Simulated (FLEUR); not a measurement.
System: YbS, space group Fm-3m (No. 225).

The given structure:
```
CELL_PARAMETERS angstrom
0.00000 2.83850 2.83850
2.83850 0.00000 2.83850
2.83850 2.83850 0.00000
ATOMIC_POSITIONS crystal
Yb 0.50000 0.50000 0.50000
S 0.00000 0.00000 0.00000
```

Computed with FLEUR MaX-R8.1 (later development tree): all-electron LAPW DFT, collinear spins; energies at scaled volumes of the given cell, shape and fractions fixed, counted from the fit's minimum, third-order Birch-Murnaghan fit. Level: BLYP, collinear spin.

| setting | value |
| --- | --- |
| k mesh | 8×8×8 |
| occupations | Fermi–Dirac |
| smearing width | 0.05 eV |
| potentials | all electron |
| program settings | basis FLAPW, kmax 4.76 1/bohr |

Predict the energy against volume. The volume takes the values 21.50, 21.96, 22.87, 23.78, 24.24 Å³/atom.

A third-order Birch–Murnaghan fit gives V0 = 22.99 Å³/atom, B0 = 48.3 GPa and B′ = 6.3. The energy is 17.35 meV/atom at volume 21.50 Å³/atom and 9.17 meV/atom at 24.24 Å³/atom; the lowest computed point is at volume 22.87 Å³/atom (0.43 meV/atom).

```csv
volume (Å³/atom),energy (meV/atom)
21.50,17.35
21.96,7.62
22.87,0.43
23.78,3.48
24.24,9.17
```

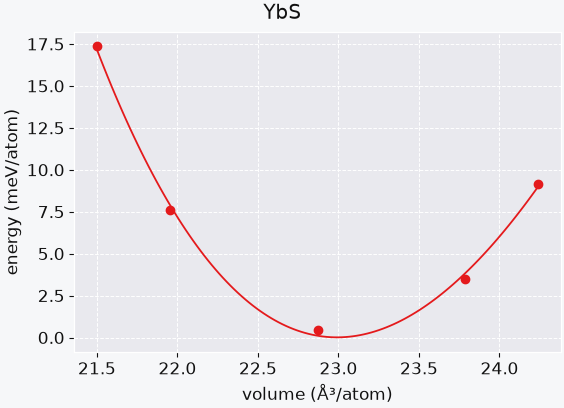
